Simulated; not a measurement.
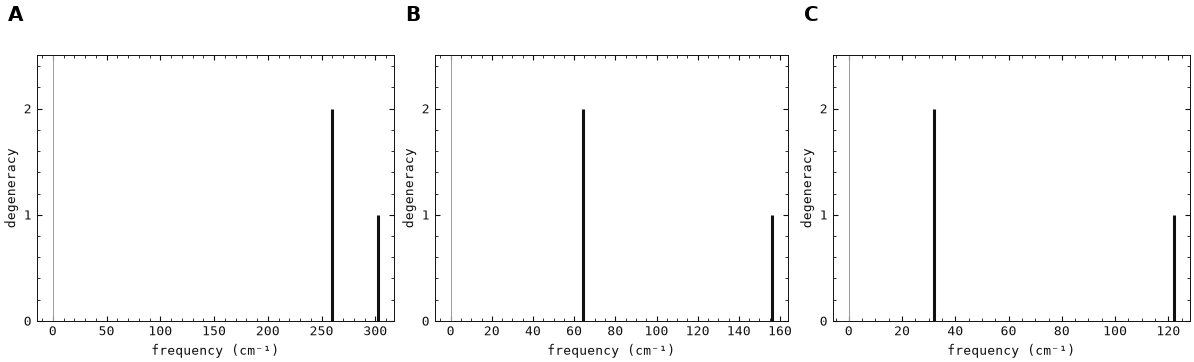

Each panel shows the zone-centre optical phonon frequencies (the three acoustic modes are left out) for one of these solids: Ag, P6_3/mmc (No. 194), 17.9 Å³/atom; Au, P6_3/mmc (No. 194), 18.4 Å³/atom; TiAl, P4/mmm (No. 123), 16.3 Å³/atom.

Computed with an electronic-structure code: harmonic phonon frequencies at the zone centre with atoms at rest in the given cell, without the long-range term of polar modes, the three translations left out, imaginary frequencies are negative; plane waves with PAW datasets, Γ-centred k mesh. Level: PBE, no spin polarisation.

Q: Match the panels to the solids.

A: A is TiAl (modes from 260.1 to 302.2 cm⁻¹); B is Ag (modes from 64.4 to 156.0 cm⁻¹); C is Au (modes from 31.8 to 122.0 cm⁻¹).

For Ag, limits of the calculation: metal sensitive to the k mesh.

For Au, limits of the calculation: metal sensitive to the k mesh.

For TiAl, limits of the calculation: metal sensitive to the k mesh.

Cost: 3 timed runs behind this (PBE phonon) needed 52 to 64 s of wall time each, on one thread of AMD EPYC 7R43 (Zen 3) or Intel Xeon 6975P-C (Granite Rapids). The hosts were shared with other jobs. The program was a development build.
